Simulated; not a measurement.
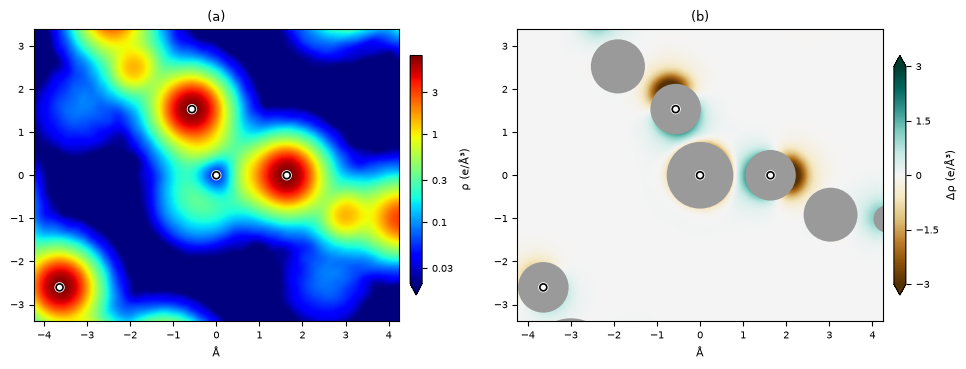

A point defect in TiO2, in a 54-site supercell (relaxed): (a) valence pseudo-density and (b) its difference from the perfect crystal, on a plane through the defect site (centre) and two of its neighbours; periodic copies of the defect may show near the edges. Circles mark nuclei; grey discs cover the cores in (b).

Host space group P3_121; k mesh 3×3×1, Gaussian smearing of 0.05 eV; spin-polarised. Periodic copies of the defect are only 9.2 Å apart, so its states may overlap. The defect started at one place with small seeded moments; other sites and spin states weren't tried.

These are results of an electronic-structure code, DFT PBE, scalar-relativistic, plane waves, PAW, not measurements.

Q: Which defect is it: an oxygen vacancy, a titanium vacancy or Si on a titanium site?

A: Si on a titanium site: the site holds an atom whose density differs from that of its host twins. Counted by group, the number of valence electrons is unchanged (the map also holds any semicore shells that the PAW files keep).

Run times: 3 timed runs behind this (inputs of 54 atoms) needed 9 s to 4.6 min of wall time each, on 8 threads of Intel Xeon Platinum 8488C (Sapphire Rapids). The machines were shared, so the times are rough. The program was a development build.
